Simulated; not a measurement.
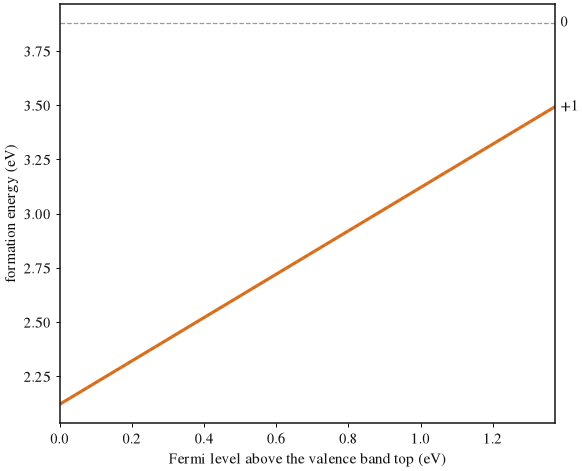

Plotted: formation energy of each charge state against the Fermi level for interstitial (added Li) in SiC. The thick line follows the lowest charge state; the axis spans the host's computed gap.

Cell as given: a = 3.097 Å, b = 3.097 Å, c = 3.097 Å, α = 60.00°, β = 60.00°, γ = 60.00°; 2 atoms.

Computed with an electronic-structure code: charge states of a point defect in a periodic supercell, each relaxed, energies over the elements' standard states with the Fermi level at the host's valence band top, point-charge and potential alignment terms added, no band filling term, levels over that top; plane waves with PAW datasets; energies extrapolated to zero smearing. Level: PBE, allowed.

host atoms in supercell 16; wave cutoff 420 eV; k mesh 4×4×4; occupations Gaussian; smearing width 0.01 eV; k shift (0, 0, 0) (mesh steps); start displacement 0 Å; defect kind interstitial; added element Li; defect place (0.5, 0.5, 0.5) (fraction of the host cell vector); host gap 1.373 eV; static dielectric xx yy zz (10.39, 10.39, 10.39).

Q: Where do the charge transition levels lie?

A: Of the charges run, +1 is the lowest at every Fermi level in the gap, so no transition level between them lies inside it.

Q: Which charge is stable in p-type, intrinsic and n-type conditions?

A: Of the charges run, the lowest is +1 at the valence band top, +1 at mid-gap and +1 at the conduction band bottom, 1.37 eV higher.

Caveats: charged cell in a neutralising background; coarse k mesh; narrow smearing for a metal; potential alignment in doubt; small supercell; starting moments lost; symmetry that the supercell leaves at the site kept.

The computed values:

| charge | formation energy with the Fermi level at the valence band top (eV) |
| --- | --- |
| +1 | 2.12 |
| 0 | 3.88 |

Wall time of the runs: PBE single point (16 atoms), 1 s; PBE relaxation (2 runs, 17 atoms), 2.8 to 8.4 s each. They ran on 4 threads of Intel Xeon 6975P-C (Granite Rapids). Launch command: `dft run input.yaml --threads 4 --pin off --max-ram 8192MiB --backend cpu --events-out ev --progress --plain --runs-dir out`. The times give a sense of scale, and aren't a controlled comparison. The machines were shared, so the times are rough. The program was a development build.
